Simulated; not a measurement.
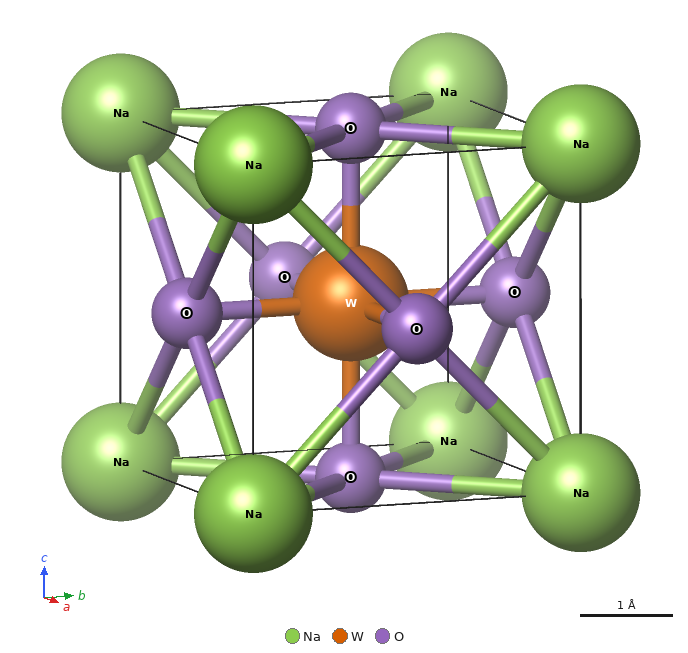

Structure drawing (ball-and-stick), viewed slightly off an axis. One conventional unit cell is framed, with atoms on its boundary repeated. Cell: a = 3.88 Å, b = 3.88 Å, c = 3.88 Å, α = 90.00°, β = 90.00°, γ = 90.00°.

It goes back to a structure as deposited in the Crystallography Open Database. Earlier steps of the study may have refined or changed the cell and positions. It went into a calculation with the program.

### In words:

The formula is NaWO3. The atoms follow space group Pm-3m (No. 221); the Bravais lattice is primitive cubic. In terms of structure types, this is cubic perovskite. It has 5 atoms to the cell (1 Na, 1 W, 3 O). Na is coordinated by twelve O in a cuboctahedral arrangement at about 2.7 Å. W is coordinated by six O in an octahedral arrangement at about 1.9 Å. The neighbours of O are four Na and two W in a distorted octahedral arrangement (about 2.7 Å to Na, 1.9 Å to W). The bonds build a three-dimensional framework.

Run with an electronic-structure code, DFT PBEsol, scalar-relativistic, plane waves, PAW and these settings: E_cut = 420 eV, the zone sampled with 10×10×10 points, Gaussian smearing of 0.1 eV, no spin polarisation.

### What does the calculation say: metal or gapped?

No gap: in this calculation bands cross the Fermi level.

### What net charge does each kind of atom have (Bader)?

Na +0.90 e; W +2.69 e; O -1.19 e.

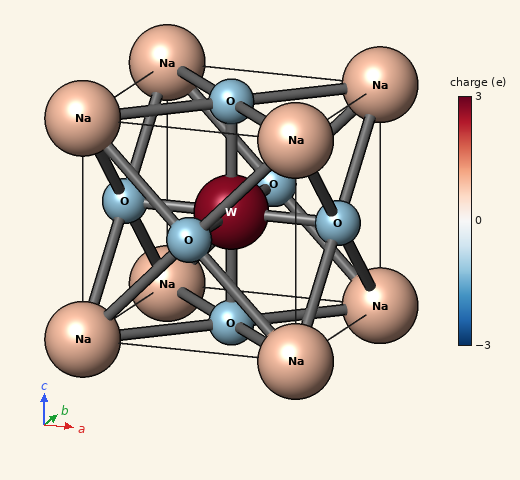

The atoms coloured by those charges. The run's cell of 5 atoms is drawn.

### Are forces and stress small enough to call this relaxed?

Yes. All forces vanish to within 0.01 eV/Å. The pressure is 0.0 GPa, close to zero.

Run time: the PBEsol single point behind this (5 atoms in its input) took 59 s (wall time) on one thread of Arm Neoverse V2, with a peak memory of 0.39 GiB. The command was `dft run input.yaml --threads 1 --pin off --max-ram 2560MiB --backend cpu --events-out ev --progress --plain --runs-dir out`. The host was shared with other jobs. The program was a development build.
